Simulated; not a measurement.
**TiAl: 6 runs along one coordinate**

System: TiAl (2 atoms in the cell).
Method: Kohn-Sham DFT of a periodic cell, r2SCAN, built-in PAW, no spin polarisation.

The 6 runs differ only in the geometry, by an even scaling of the cell at fixed fractional positions. The structure derives from a Materials Project entry.

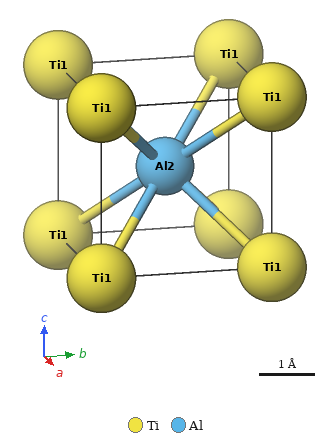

Figure 1. The structure of run 4 (ball-and-stick view of the cell of the calculation, seen slightly off an axis; atoms are numbered from 1 in the order of the input).

## Input of run 4
```yaml
crystal:
  lattice:
    - [3.2001180175, 0.0, 0.0]
    - [0.0, 3.2001180175, 0.0]
    - [0.0, 0.0, 3.2001180175]
  atoms:
    - { symbol: Ti, position: [0.0, 0.0, 0.0] }
    - { symbol: Al, position: [0.5, 0.5, 0.5] }
hamiltonian:
  xc: r2scan
  pseudopotentials: { kind: paw }
kpoints:
  mp_grid: { grid: [8, 8, 8] }
scf:
  occupations: { method: fermi_dirac, width: 0.05 }
output:
  forces: true
  stress: true
  eigenvalues: true
```

Command:
```bash
dft run input.yaml --threads 2 --pin off --max-ram 5632MiB --backend cpu --events-out ev --progress --plain --runs-dir out
```

Run 5 differs from it as follows:
```diff
-    - [3.2001180175, 0.0, 0.0]
-    - [0.0, 3.2001180175, 0.0]
-    - [0.0, 0.0, 3.2001180175]
+    - [3.2208985869, 0.0, 0.0]
+    - [0.0, 3.2208985869, 0.0]
+    - [0.0, 0.0, 3.2208985869]
```

## Results, with one run withheld

| run | volume per atom (Å³) | free energy per atom, from the lowest run given (meV) | pressure (GPa) |
| --- | --- | --- | --- |
| 1 | 15.422 | 7.27 | 4.50 |
| 2 | 15.743 | 1.04 | 1.77 |
| 3 | 16.065 | 0.00 | −0.70 |
| 4 | 16.386 | 3.69 | −2.94 |
| 5 | 16.707 | ? | ? |
| 6 | 17.028 | 23.46 | −6.80 |

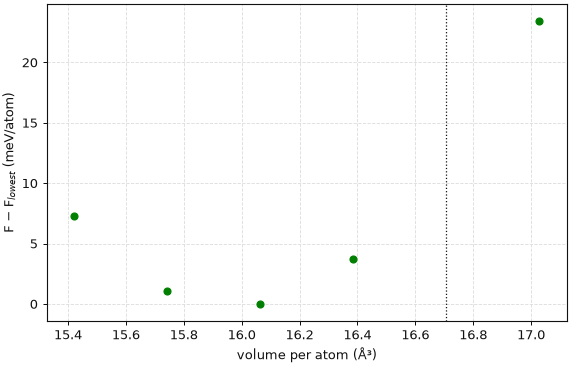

Figure 2. Free energy per atom of the runs given; the dotted line marks run 5.

What should run 5 give?

A cubic polynomial in V^(−2/3) (the Birch–Murnaghan form), fitted to the 5 runs given, misses them by under 0.01 meV per atom. With x = V^(−2/3) − 0.15675 Å⁻², it reads F = 0.26962 − 1014.8 x + 5.4268e+05 x² − 1.8196e+05 x³ (meV per atom). At run 5 it gives 11.64 meV per atom, and the run itself gives 11.65. The slope of the fit gives a pressure −dF/dV of −4.97 GPa there, and the run prints −4.96 GPa. The fit has its minimum at 15.970 Å³ per atom, where V d²F/dV² gives 120 GPa: the bulk modulus at this level, since symmetry fixes the shape and the positions.

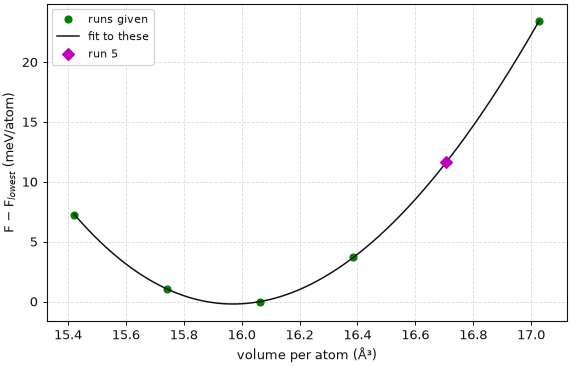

Figure 3. The fit and the withheld run.

## Output, shortened to warnings, some set-up lines, iterations and results (run 5)
```
Basis set: ecut = 500 eV, 847 PW (Γ), exchange–correlation on 96×96×96 points (64 copies of the dense FFT grid, shifted against one another)
Symmetry: 48 space group operations
k-points: 35 of 512
Initial density: superposition of atomic densities (neutral atoms: chi_scale 0, normalization atom), corrected by the library's trained network
[...]
SCF iter   1: F=—  HF=-3045.354229 eV  |F-HF|=—  |Δ(HF+E_count)|=         —  Δρ=9.71e-3  dr2=2.08e-2  dr2_τ=1.56e-2  ethr=1.77e-3  ⟨swp⟩=5.0  Hψ=2137  notcnv=0
SCF iter   2: F=—  HF=-3045.385594 eV  |F-HF|=—  |Δ(HF+E_count)|=   3.14e-2  Δρ=4.99e-3  dr2=5.65e-3  dr2_τ=3.79e-4  ethr=1.39e-4  ⟨swp⟩=2.2  Hψ=1076  notcnv=0  defer=2
SCF iter   3: F=—  HF=-3045.385615 eV  |F-HF|=—  |Δ(HF+E_count)|=   2.10e-5  Δρ=2.38e-3  dr2=1.29e-3  dr2_τ=4.73e-5  ethr=3.77e-5  ⟨swp⟩=2.0  Hψ=623  notcnv=0  defer=2
SCF iter   4: F=—  HF=-3045.385750 eV  |F-HF|=—  |Δ(HF+E_count)|=   1.35e-4  Δρ=5.53e-4  dr2=8.17e-5  dr2_τ=9.97e-6  ethr=8.57e-6  ⟨swp⟩=3.0  Hψ=789  notcnv=0  defer=2
SCF iter   5: F=—  HF=-3045.385747 eV  |F-HF|=—  |Δ(HF+E_count)|=   2.81e-6  Δρ=1.39e-4  dr2=2.36e-6  dr2_τ=1.45e-7  ethr=5.45e-7  ⟨swp⟩=2.5  Hψ=595  notcnv=0  defer=2
SCF iter   6: F=-3045.385749 eV  HF=-3045.385749 eV  |F-HF|=5.10e-9  |Δ(HF+E_count)|=   1.88e-6  Δρ=7.89e-6  dr2=1.70e-8  dr2_τ=1.07e-9  ethr=6.67e-10  ⟨swp⟩=2.7  Hψ=1609  …
SCF 1 converged in 6 iterations: F = -3045.385749 eV  dr2 = 1.70e-8
SCF converged after 6 iterations
Free energy (F): -3045.385749 eV
Harris-Foulkes:  -3045.385749 eV  (|F-HF|=5.10e-9)
Internal energy: -3045.366196 eV  (E = F + TS)
E sigma→0 (E₀):  -3045.375972 eV
Entropy (-TS):   -0.019554 eV (-9.777 meV/atom)
Fermi energy:    10.976680 eV
--- Per-component energies (eV) ---
  E_band       = -184.368940
  E_kinetic    = 295.207716
  E_local      = -1037.645880  (includes V_loc(G=0)·N_el)
  E_nonlocal   = 17.784406
  E_hartree    = 438.900890
  E_xc         = -129.579607
  E_vxc        = -163.731951  (∫ρ·V_xc dr)
  E_paw        = -1530.274479  (= ΣΔE_a)
  E_vpaw       = -184.063295  (= ΣTr[D̂ρ^β])
  E_aug_tail   = 0.000093  (compensation charges beyond the density's cutoff)
  E_vtau       = 10.275080  (kinetic-family band-sum trace: ∫τ·v_τ [+ j·A + Jᵃ·Aᵃ] dr)
  E_ewald      = -1099.445769
  E_core_change = -0.313565  (= ΣΔE_core)
  E_smearing   = -0.019554  (= −TS)
  E_closure    = 0.000000  (closes the sum)
  Σ components = -3045.385749   (vs F -3045.385749, Δ=0.00e0)
--- Forces (eV/Å), atoms counted from 1 ---
  atom   1  Ti    -0.00000000    -0.00000000    -0.00000000
  atom   2  Al     0.00000000    -0.00000000    -0.00000000
  max |Σ_I F_I| component: 1.15e-31 eV/Å
--- Stress (GPa, compression-positive) ---
       -4.962810       0.000000       0.000000
        0.000000      -4.962810       0.000000
        0.000000       0.000000      -4.962810
  P = ⅓ Tr σ = -4.9628 GPa (-49.628 kbar)
```

Timing: 6 timed runs behind this (r2SCAN single point; inputs of 2 atoms) took 2.2 to 2.6 s of wall time each (median 2.2 s), on 2 threads of Arm Neoverse N1. The hosts were shared, and the program was a development build.
